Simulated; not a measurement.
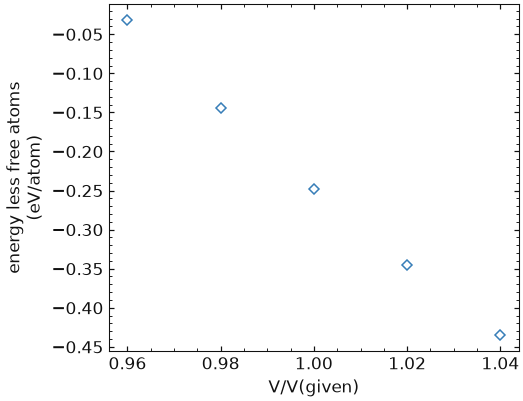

The figure shows the energy less free atoms against V/V(given) for Mg, space group Im-3m (No. 229).

Structure:
```yaml
crystal:
  lattice:
    - [-1.47650, 1.47650, 1.47650]
    - [1.47650, -1.47650, 1.47650]
    - [1.47650, 1.47650, -1.47650]
  atoms:
    - { symbol: Mg, position: [0.00000, 0.00000, 0.00000] }
```

Calculation: periodic Kohn-Sham DFT of a crystal at fixed atoms, scaled to the stated factor times the given cell, energy less spherical unpolarised free atoms. Level: PBE.

method all-electron LAPW; relativity scalar; k mesh 19×19×19; occupations Fermi–Dirac; smearing width 0.03 eV; basis error target 0.5 (meV/atom); nucleus Gaussian.

V(given) is 12.88 Å³/atom.

What does the energy less free atoms do across the range?

It falls from −0.0315 eV/atom at V/V(given) 0.96 to −0.4353 eV/atom at 1.04.

Caveats: cell far from its zero-pressure volume; the volumes run don't bracket the minimum of the energy, so any equilibrium value is extrapolated.

The computed values:

```tsv
V/V(given)	energy less free atoms (eV/atom)
0.96	-0.0315
0.98	-0.1438
1.00	-0.2481
1.02	-0.3451
1.04	-0.4353
```

Cost: 5 timed runs behind this took 3.3 to 4.4 s of wall time each (median 3.4 s), on one thread of AMD EPYC 9R45 (Zen 5). Launch command: `dft run input.yaml --threads 1 --pin off --max-ram 2048MiB --backend cpu --events-out ev --progress --plain --runs-dir out`. The hosts were shared with other jobs. The program was a development build.
